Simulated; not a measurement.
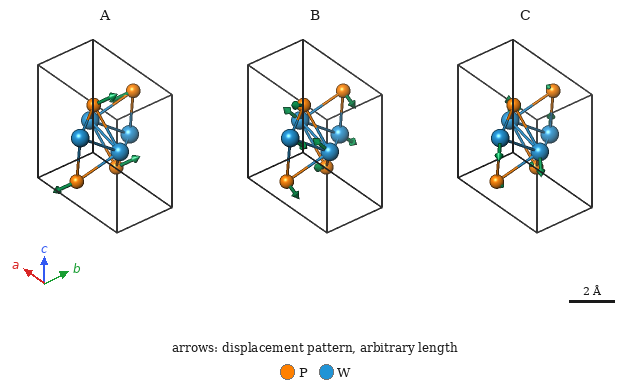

Modes of crystalline PW, space group Pnma (No. 62), at the zone centre. Displacements are drawn as green arrows; their common scale and sign are arbitrary. A ball-and-stick model of the cell of the calculation, seen from a free direction.

Theory: DFT LDA, scalar-relativistic, plane waves, PAW.

The frequencies depend somewhat on the k-mesh and the smearing.

Q: Which are infrared-active and which Raman-active?

A: A is A_u, silent by symmetry (neither infrared- nor Raman-active) (335 cm⁻¹). B is B₁u, infrared-active by symmetry (157 cm⁻¹). C is B₂g, Raman-active by symmetry (193 cm⁻¹). The crystal has a centre of inversion, so no mode is both. In a metal the free carriers screen the infrared response.

The LDA phonon run behind this took 8.9 min of wall time on 2 threads of Intel Xeon at 2.5 GHz (Skylake/Cascade Lake), with a peak memory of 2.4 GiB. The host was shared, and the program was a development build.
